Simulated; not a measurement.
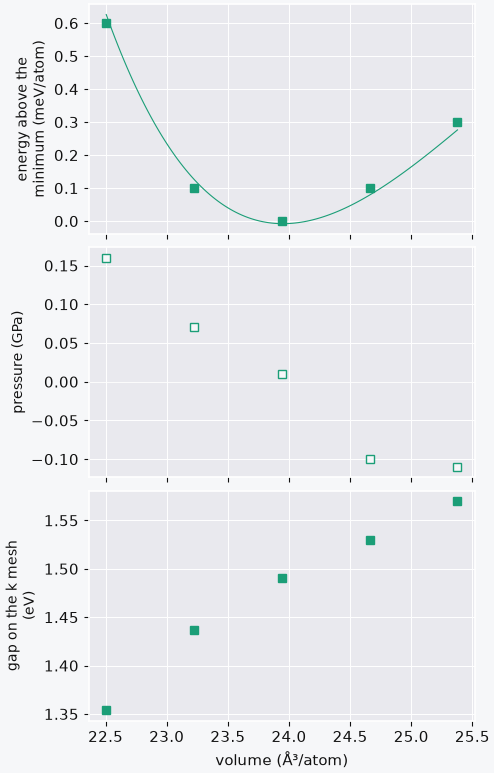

The plot gives the computed energy above the minimum, pressure and gap on the k mesh against volume for PtS₂, space group P-3m1 (No. 164).

Cell as given: a = 3.577 Å, b = 3.577 Å, c = 6.483 Å, α = 90.00°, β = 90.00°, γ = 120.00°; 3 atoms.

Method: third-order Birch-Murnaghan fit to density functional energies at scaled volumes of the given relaxed cell, shape and atoms relaxed at each volume (as far as symmetry leaves them free); energies count from the fitted minimum; plane waves with PAW datasets, Γ-centred k mesh. Level: PBE, no spin polarisation.

```csv
setting,value
wave cutoff,420 eV
k mesh,12×12×4
occupations,Gaussian
smearing width,0.02 eV
```

What equilibrium volume and bulk modulus follow from the curve?

A third-order Birch–Murnaghan fit gives V0 = 23.95 Å³/atom, B0 = 1.61 GPa.

Read off the course of the pressure.

It falls from 0.16 GPa at volume 22.505 Å³/atom to −0.11 GPa at 25.378 Å³/atom, and changes sign near 24.01 Å³/atom.

Does the gap close anywhere in the range?

It stays open and runs from 1.354 eV at volume 22.505 Å³/atom to 1.570 eV at 25.378 Å³/atom.

Limits of the calculation: pressure derivative unusual; weakly bound, no dispersion correction.

Wall-clock times with 3 atoms in the input, where recorded: PBE cell relaxation, 13 s on one thread of Arm Neoverse V1; PBE fixed-volume relaxation (4 runs), 37 to 41 s each on one thread of Intel Xeon at 2.5 GHz (Skylake/Cascade Lake). Each time covers all that its run computed. The hosts were shared with other jobs. The program was a development build.
